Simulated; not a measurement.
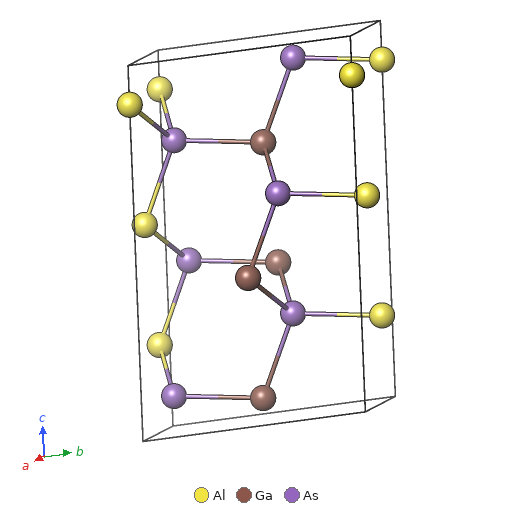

System: AlGaAs₂, space group R3m (No. 160). The picture shows the cell.

Starting cell:
```xyz
12
Lattice="2.0057 -3.4739 0.0000 2.0057 -1.1580 -6.5459 10.0283 3.4739 0.0000" Properties=species:S:1:pos:R:3 pbc="T T T"
Al    2.9669   -0.3618   -0.0047
Al    6.9782   -0.3618   -0.0047
Al   10.9895   -0.3618   -0.0047
Ga    2.9669   -2.6777   -3.2704
Ga    4.9725    0.7962   -3.2704
Ga    8.9839    0.7962   -3.2704
As   10.9895    1.9541   -4.0942
As    4.9725   -1.5198   -4.0942
As    8.9839   -1.5198   -4.0942
As    2.9669   -2.6777   -0.8130
As    4.9725    0.7962   -0.8130
As    8.9839    0.7962   -0.8130
```

Computed with an electronic-structure code: rigid slide of a crystal across a plane by tilting cell vector c, one fault a cell, unrelaxed, by plane-wave density functional theory with PAW datasets, free energies less that of the undisturbed cell; scalar-relativistic. Level: PBEsol, no spin polarisation.

wave cutoff 420 eV; k mesh 7×4×3; occupations Gaussian; smearing width 0.05 eV; k shift (0, 0, 0) (mesh steps); start as given; height of the cut 0 (fraction of cell vector c); slip vector (0, 1) (multiples of cell vectors a and b).

Predict the fault energy, shear traction and gap on the k mesh against slip. The slip takes the values 0.0000, 0.0833, 0.1667, 0.2500, 0.3333, 0.4167, 0.5000, 0.5833, 0.6667, 0.7500, 0.8333, 0.9167.

The highest fault energy among the points, a lower bound to the barrier to rigid slip along this vector, is 3360 mJ/m² at slip 0.5; no local minimum, hence no metastable fault, shows among the points. The shear traction goes from −0.08 GPa at slip 0.0000 to −14.99 GPa at 0.9167, not monotonically, with a high of 18.13 GPa at 0.1667 and a low of −16.15 GPa at 0.8333. The gap on the k mesh is closed at 9 of the 12 points and is largest, 0.809 eV, at 0.0000. The spacing at cut is 1.28 Å.

| slip (fraction of the slip vector) | fault energy (mJ/m²) | shear traction (GPa) | gap on the k mesh (eV) |
| --- | --- | --- | --- |
| 0.0000 | 0.0 | −0.08 | 0.809 |
| 0.0833 | 460.2 | 14.71 | 0.264 |
| 0.1667 | 1470.5 | 18.13 | 0.000 |
| 0.2500 | 2297.5 | 7.28 | 0.000 |
| 0.3333 | 2440.6 | 2.48 | 0.000 |
| 0.4167 | 2935.3 | 12.43 | 0.000 |
| 0.5000 | 3365.0 | −0.99 | 0.000 |
| 0.5833 | 2851.5 | −12.98 | 0.000 |
| 0.6667 | 2331.8 | −3.27 | 0.000 |
| 0.7500 | 2158.4 | −6.57 | 0.000 |
| 0.8333 | 1471.0 | −16.15 | 0.000 |
| 0.9167 | 471.0 | −14.99 | 0.628 |

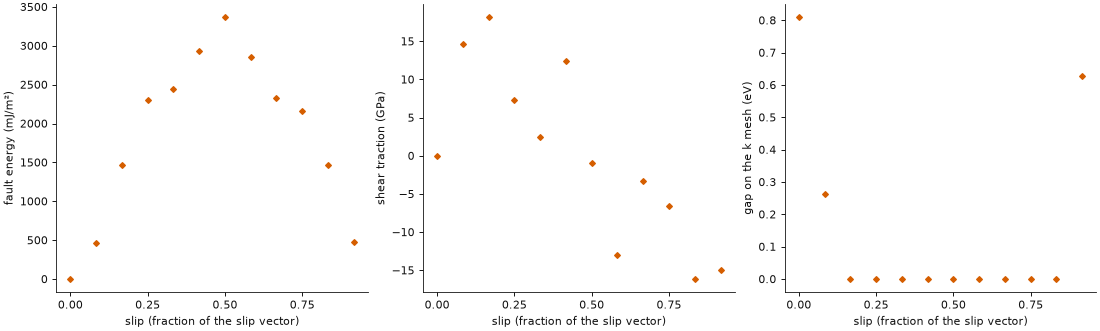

Caveats: gap closes along the scan on a mesh chosen for the insulator; odd k mesh can miss points on the zone edge; reference crystal is not relaxed.

Time and hardware: 12 of the runs behind this (PBEsol single point; inputs of 12 atoms) took 37 to 52 s of wall time each (median 41 s), on 2 threads of Intel Xeon Platinum 8259CL (Skylake/Cascade Lake). Launch command: `dft run input.yaml --threads 2 --pin off --max-ram 5120MiB --backend cpu --events-out ev --progress --plain --runs-dir out`. The hosts were shared with other jobs. The program was a development build.
